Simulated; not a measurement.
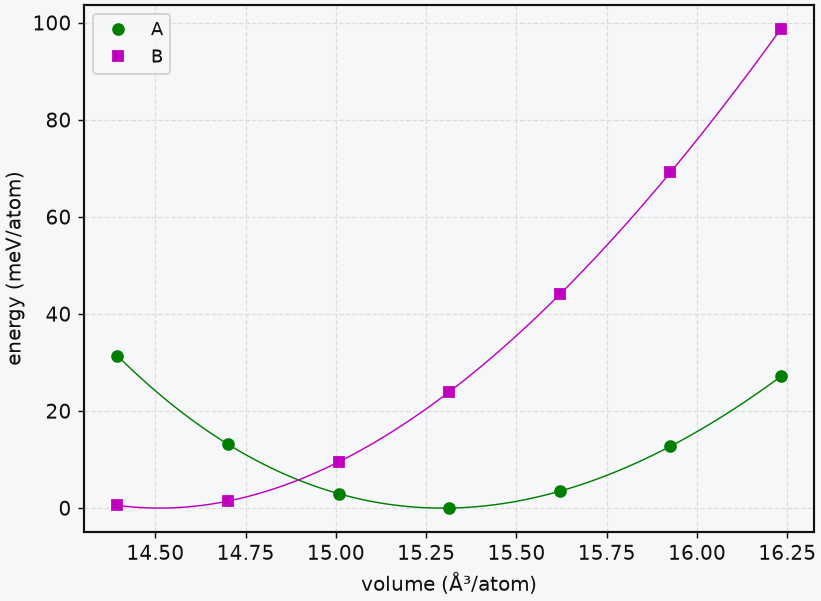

The figure compares two calculations of the energy against volume, each curve from its own zero. The first is for TiPd, space group P4/mmm (No. 123).

The cell holds 2 atoms.

Method: plane-wave DFT, no spin polarisation; energies at scaled volumes of the given cell, shape and fractions fixed, counted from the fit's minimum, third-order Birch-Murnaghan fit. Level: r2SCAN.

k mesh 9×9×7; occupations Fermi–Dirac; smearing width 0.05 eV; potentials built-in PAW; wave cutoff 500 eV; density cutoff 2000 eV.

In the second, the level changes from r2SCAN to LDA. The second calculation uses wave cutoff 420.0 eV.

Which of A and B is the second calculation, and what did the change do?

Answer. B. The equilibrium volume falls from 15.30 to 14.51 Å³/atom (−5.2 %) and the bulk modulus rises from 169 to 191 GPa (+13 %).

For both, limits of the calculation: the atomic fractions, and in a volume scan the shape, are frozen while scaling, which makes layered, chain and framework solids too stiff.

V0 and the bulk modulus come from third-order Birch–Murnaghan fits.

Wall-clock times with 2 atoms in the input: LDA single point (7 runs), 1.7 to 2.9 s each; r2SCAN single point (7 runs), 4.3 to 6.1 s each; LDA equation of state, 15 s; r2SCAN equation of state, 37 s. They ran on one thread of Intel Xeon at 2.3 GHz. Each time covers all that its run computed. The hosts were shared, and the program was a development build.
